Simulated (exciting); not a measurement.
## TiRh: 7 runs along one coordinate

System: TiRh (2 atoms in the cell).
Method: Kohn-Sham DFT of a periodic cell, PBEsol, all-electron LAPW+lo, shipped species files, no spin polarisation (exciting sodium).

The 7 runs differ only in the geometry, by an even scaling of the cell at fixed fractional positions. The structure derives from an entry of the Crystallography Open Database.

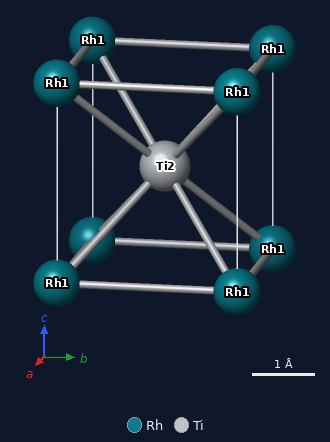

Figure 1. The structure of run 4 (ball-and-stick view of the cell of the calculation, seen slightly off an axis; atoms are numbered from 1 in the order of the input). An atom can appear more than once, as a periodic image.

### Input of run 4
```
<input>
  <title>TiRh</title>
  <structure speciespath="./" tshift="false">
    <crystal scale="1">
      <basevect>5.646501660382 0.000000000000 0.000000000000</basevect>
      <basevect>0.000000000000 5.646501660382 0.000000000000</basevect>
      <basevect>0.000000000000 0.000000000000 6.330582517496</basevect>
    </crystal>
    <species speciesfile="Rh.xml" rmt="2.3">
      <atom coord="0.000000000000 0.000000000000 0.000000000000"/>
    </species>
    <species speciesfile="Ti.xml" rmt="2">
      <atom coord="0.500000000000 0.500000000000 0.500000000000"/>
    </species>
  </structure>
  <groundstate do="fromscratch" ngridk="9 9 8" rgkmax="9" gmaxvr="14" lmaxapw="10" lmaxmat="10" lmaxvr="8" xctype="GGA_PBE_SOL" stype="Fermi Dirac" swidth="0.00183747" nempty="18" ValenceRelativity="iora*" epsengy="1e-05" epspot="1e-05" maxscl="60" tforce="true" outputlevel="normal"/>
</input>
```

Command:
```bash
OMP_NUM_THREADS=1 exciting_smp
```

Lattice vectors (Å) and fractional positions of run 4:
```
   2.988000    0.000000    0.000000
   0.000000    2.988000    0.000000
   0.000000    0.000000    3.350000
Rh  0.000000  0.000000  0.000000
Ti  0.500000  0.500000  0.500000
```

Run 6 has the same physical settings and fractional positions; its lattice vectors (Å) are:
```
   3.027320    0.000000    0.000000
   0.000000    3.027320    0.000000
   0.000000    0.000000    3.394084
```

### Results, with one run withheld

| run | volume per atom (Å³) | free energy per atom, from the lowest run given (meV) |
| --- | --- | --- |
| 1 | 14.057 | 7.41 |
| 2 | 14.356 | 0.00 |
| 3 | 14.656 | 1.07 |
| 4 | 14.955 | 9.88 |
| 5 | 15.254 | 25.17 |
| 6 | 15.553 | ? |
| 7 | 15.852 | 73.53 |

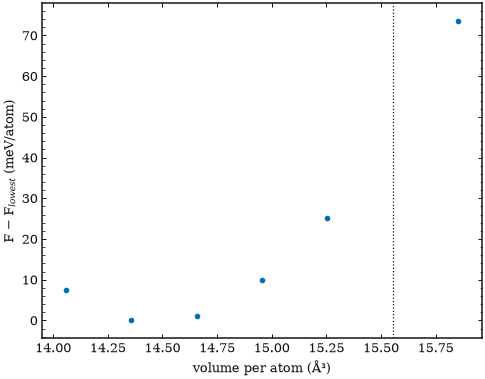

Figure 2. Free energy per atom of the runs given; the dotted line marks run 6.

Fit the runs given and predict run 6.

A cubic polynomial in V^(−2/3) (the Birch–Murnaghan form), fitted to the 6 runs given, misses them by at most 0.09 meV per atom. With x = V^(−2/3) − 0.16563 Å⁻², it reads F = 5.4571 − 4232 x + 7.4466e+05 x² + 1.1626e+06 x³ (meV per atom). At run 6 it gives 46.69 meV per atom, and the run itself gives 46.74. The fit has its minimum at 14.464 Å³ per atom, where V d²F/dV² gives 211 GPa. Cell shape and fractional positions are held, so this is the stiffness under even scaling; the relaxed bulk modulus wasn't computed.

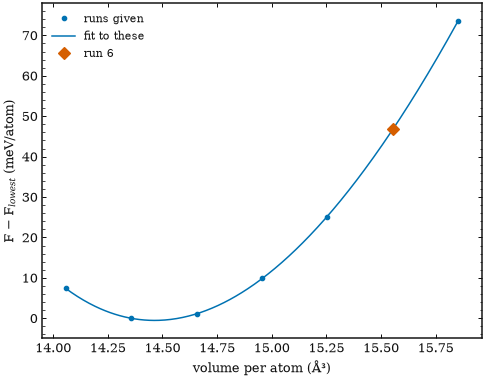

Figure 3. The fit and the withheld run.

### Some lines of the output (run 6)
```
[...]
 Fermi energy                               :         0.40615300
 DOS at Fermi energy (states/Ha/cell)       :        70.75174173
 Absolute change in total energy   (target) :  0.971593E-04  ( 0.100000E-04)
 Total energy                               :     -5635.83494355
 DOS at Fermi energy (states/Ha/cell)       :        70.75166012
 Absolute change in total energy   (target) :  0.199365E-04  ( 0.100000E-04)
 Total energy                               :     -5635.83494642
 DOS at Fermi energy (states/Ha/cell)       :        70.75167327
 Absolute change in total energy   (target) :  0.287581E-05  ( 0.100000E-04)
 Total energy                               :     -5635.83494679
 DOS at Fermi energy (states/Ha/cell)       :        70.75167510
 Absolute change in total energy   (target) :  0.371578E-06  ( 0.100000E-04)
 Total energy                               :     -5635.83494682
 DOS at Fermi energy (states/Ha/cell)       :        70.75167451
```

Wall time of the runs with 2 atoms in the input: PBEsol single point, 3.3 min; PBEsol equation of state (6 runs), 2.7 to 3.6 min each. They ran on one thread of Arm Neoverse V2. This isn't a like-for-like benchmark. The hosts were shared with other jobs, which can slow a run.
